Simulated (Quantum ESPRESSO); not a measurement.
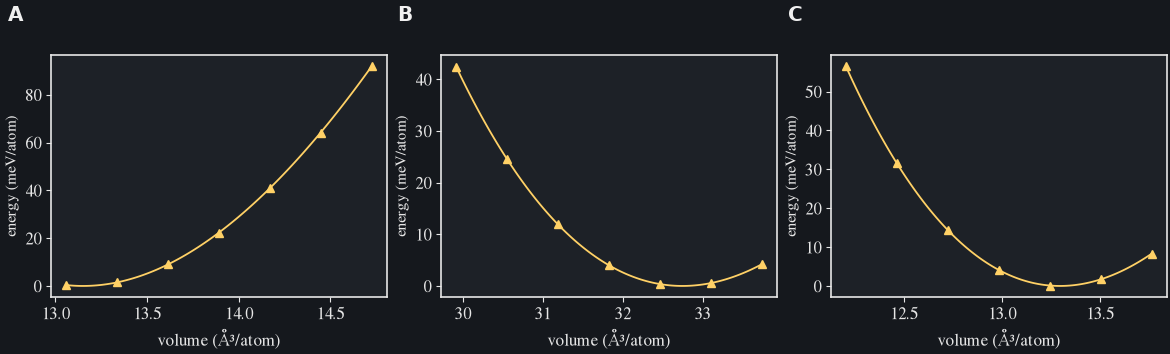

Each panel shows the energy against volume for one of these solids: NdSb, Fm-3m (No. 225); PrO₂, Fm-3m (No. 225); V, Im-3m (No. 229).

Computed with Quantum ESPRESSO 7.5: plane-wave DFT, collinear spins; energies at scaled volumes of the given cell, shape and fractions fixed, counted from the fit's minimum, third-order Birch-Murnaghan fit. Level: rev-vdW-DF2, collinear spin.

Question: Which panel belongs to which solid?

Answer: A is V (energy from 0.38 meV/atom to 91.82 meV/atom, V0 13.15 Å³/atom, B0 186 GPa); B is NdSb (energy from 0.38 meV/atom to 42.47 meV/atom, V0 32.75 Å³/atom, B0 47.3 GPa); C is PrO₂ (energy from 0.11 meV/atom to 56.45 meV/atom, V0 13.3 Å³/atom, B0 172 GPa).

For NdSb, limits of the calculation: coarse k mesh; may lie on a higher state; potentials made for another functional.

For PrO₂, limits of the calculation: may lie on a higher state; potentials made for another functional.

For V, limits of the calculation: potentials made for another functional.

Time and hardware: 3 timed runs behind this (rev-vdW-DF2 equation of state) needed 13 to 26 min of wall time each, on one thread of Arm Neoverse V1 or Arm Neoverse V2. Launch command: `OMP_NUM_THREADS=1 pw.x -in pw.in > pw.out`. The hosts were shared with other jobs.
